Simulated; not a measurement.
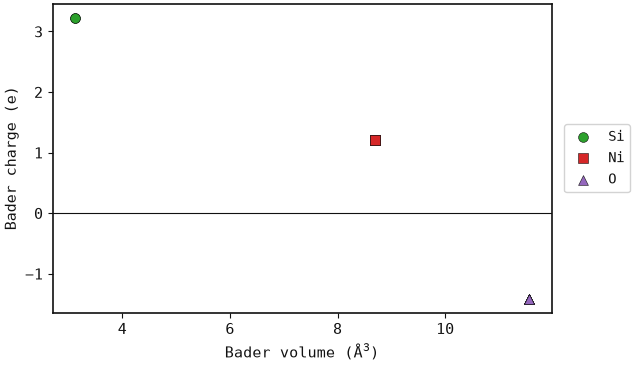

Bader charges of the atoms (positive: electrons lost), against the volumes of their basins.

The material is SiNi₂O₄, space group Fd-3m, 14 atoms in the cell, a database entry, rescaled; a = 5.74 Å, b = 5.74 Å, c = 5.74 Å, α = 60.00°, β = 60.00°, γ = 60.00°.

Computed with an electronic-structure code: DFT with PBE, PAW plane waves, spin-polarised, 5×5×5 k mesh, Fermi-Dirac smearing of 0.013 eV.

Which way does charge flow, and how much?

Answer. The Bader charges are Si +3.22 e, Ni +1.21 e and O −1.41 e. Summed over the cell, Si gives up most (6.4 e) and O takes most (11.3 e).

Which atoms take the most room?

Answer. O has the largest basins, 11.6 Å³ on average, and Si the smallest, 3.1 Å³.

The atoms aren't at rest in this cell (largest force 0.6 eV/Å), so the relaxed material can differ.

Cost: the run behind this (14 atoms in its input) took 6.9 min of wall time on 2 threads (processor not recorded). The program was a development build.
